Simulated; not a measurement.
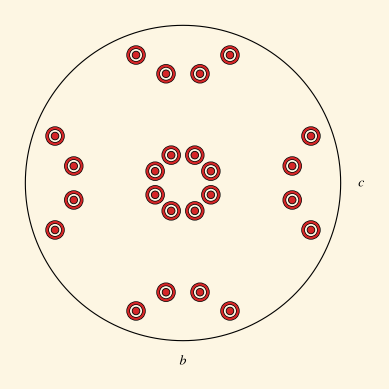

Stereographic projection: filled dots lie in the upper hemisphere, open rings in the lower. The a axis points at the viewer. The poles are all faces of one general form. Computed from the symmetry operations of a computed or model structure of composition ThIr2.

Which point group is this?

Answer. m-3m (Oh), order 48, cubic system: three fourfold axes, four threefold axes, six twofold axes, nine mirror planes, an inversion centre.

Which physical properties does it allow?

Answer. It is centrosymmetric, so neither piezoelectric nor pyroelectric; it is not chiral.

The run behind this (6 atoms in its input) took 72 s of wall time on 2 threads of Arm Neoverse N1, with a peak memory of 0.52 GiB. The host was shared, and the program was a development build.
